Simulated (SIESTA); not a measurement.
# Energy of TiPt3 along an even scaling of the cell

System: TiPt3 (Pm-3m, 4 atoms in the cell).
Method: Kohn-Sham DFT of a periodic cell, PBE, PseudoDojo 0.4 standard, converted to PSML, no spin polarisation (SIESTA 5.4.2).

The 7 runs differ only in the geometry, by an even scaling of the cell at fixed fractional positions. The structure derives from an entry of the Crystallography Open Database.

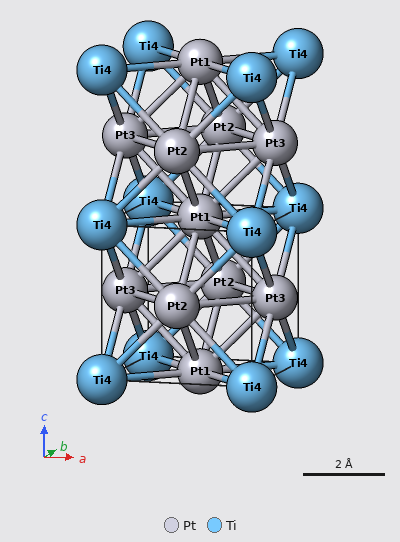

Figure 1. The structure of run 4 (ball-and-stick view of the cell of the calculation, repeated 1 × 1 × 2, seen slightly off an axis; atoms are numbered from 1 in the order of the input). An atom can appear more than once, as a periodic image.

**Input of run 4**
```
SystemName                      TiPt3
SystemLabel                     TiPt3
NumberOfSpecies                 2
NumberOfAtoms                   4
%block ChemicalSpeciesLabel
  1  78 Pt
  2  22 Ti
%endblock ChemicalSpeciesLabel

LatticeConstant                 1.0 Ang
%block LatticeVectors
     3.8970000000     0.0000000000     0.0000000000
     0.0000000000     3.8970000000     0.0000000000
     0.0000000000     0.0000000000     3.8970000000
%endblock LatticeVectors
AtomicCoordinatesFormat         Fractional
%block AtomicCoordinatesAndAtomicSpecies
     0.5000000000     0.5000000000     0.0000000000  1  Pt
     0.5000000000     0.0000000000     0.5000000000  1  Pt
     0.0000000000     0.5000000000     0.5000000000  1  Pt
     0.0000000000     0.0000000000     0.0000000000  2  Ti
%endblock AtomicCoordinatesAndAtomicSpecies

%block kgrid.MonkhorstPack
    7   0   0  0.0
    0   7   0  0.0
    0   0   7  0.0
%endblock kgrid.MonkhorstPack
XC.Functional                   GGA
XC.Authors                      PBE
PAO.BasisSize                   DZP
PAO.EnergyShift                 0.003 Ry
Mesh.Cutoff                     800 Ry
OccupationFunction              FD
ElectronicTemperature           0.05 eV
MaxSCFIterations                120
SCF.MustConverge                false
SCF.Mixer.Method                Pulay
SCF.Mixer.Weight                0.25
SCF.Mixer.History               8
SCF.DM.Tolerance                5.0e-05
SCF.H.Tolerance                 1.0e-03 eV
WriteForces                     true
Charge.Mulliken                 end
Charge.Hirshfeld                end
Charge.Voronoi                  end
SaveRho                         true
SaveElectrostaticPotential      true
%block PAO.Basis
  Pt 5
  n=5 0 2
    2.732 0.000
  n=6 0 2
    7.326 0.000
  n=5 1 2
    3.260 0.000
  n=6 1 1
    7.326
  n=5 2 2
    5.692 0.000
  Ti 5
  n=3 0 2
    3.144 0.000
  n=4 0 2
    8.756 0.000
  n=3 1 2
    3.568 0.000
  n=4 1 1
    8.756
  n=3 2 2
    6.267 0.000
%endblock PAO.Basis
```

Command:
```bash
siesta TiPt3.fdf > TiPt3.out 2>&1
```

Run 3 has the same physical settings and fractional positions; its lattice vectors (Å) are:
```
   3.870845    0.000000    0.000000
   0.000000    3.870845    0.000000
   0.000000    0.000000    3.870845
```

**Results, with one run withheld**

```tsv
run	volume per atom (Å³)	free energy per atom, from the lowest run given (meV)	pressure (GPa)
1	13.908	149.26	33.57
2	14.204	94.27	26.05
3	14.500	?	?
4	14.796	24.52	12.07
5	15.091	7.54	6.55
6	15.387	0.00	1.58
7	15.683	1.52	−3.09
```

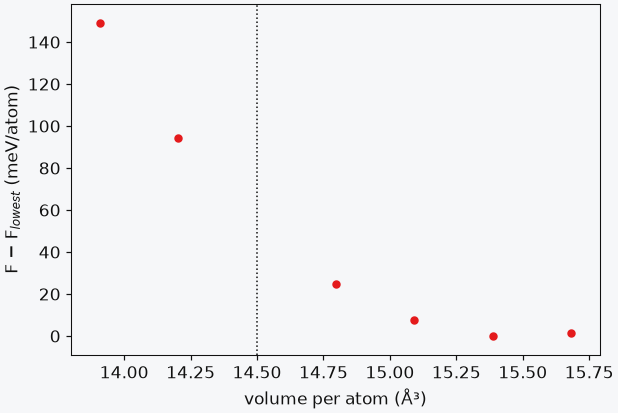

Figure 2. Free energy per atom of the runs given; the dotted line marks run 3.

What should run 3 give?

A cubic polynomial in V^(−2/3) (the Birch–Murnaghan form), fitted to the 6 runs given, misses them by at most 0.16 meV per atom. With x = V^(−2/3) − 0.16572 Å⁻², it reads F = 22.648 + 9824.2 x + 1.0606e+06 x² + 3.0688e+06 x³ (meV per atom). At run 3 it gives 53.16 meV per atom, and the run itself gives 52.94. The slope of the fit gives a pressure −dF/dV of 18.68 GPa there, and the run prints 18.79 GPa. The two needn't agree exactly: the fit is approximate, and the printed stress carries an error of its own. The fit has its minimum at 15.481 Å³ per atom, where V d²F/dV² gives 243 GPa: the bulk modulus at this level, since symmetry fixes the shape and the positions.

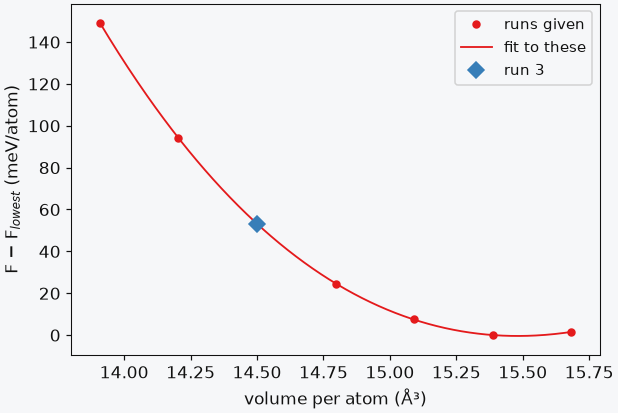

Figure 3. The fit and the withheld run.

**Some lines of the output (run 3)**
```
[...]
outcell: Cell volume (Ang**3)        :     57.9986
stepf: Fermi-Dirac step function
siesta: Etot    =    -12234.765756
siesta: FreeEng =    -12234.804851
        iscf     Eharris(eV)        E_KS(eV)     FreeEng(eV)     dDmax    Ef(eV) dHmax(eV)
siesta: E_KS(eV) =           -12277.7081
siesta: E_KS - E_eggbox =    -12277.7081
siesta: Etot    =    -12277.708078
siesta: FreeEng =    -12277.720340
siesta:         Fermi =      -3.641774
siesta: Cell volume =         57.998571 Ang**3
    Orbital volume contribution        =           4.327394 eV
```

Notes: Points of doubt noted for this run: mulliken charges of long orbitals. Spin–orbit coupling is left out, which matters for Pt. With a small basis of atomic orbitals these values can differ much from converged plane-wave results.

Cost: 7 timed runs behind this (PBE single point; inputs of 4 atoms) took 3 to 3.9 min of wall time each (median 3.4 min), on one thread of Arm Neoverse V1. The hosts were shared with other jobs.
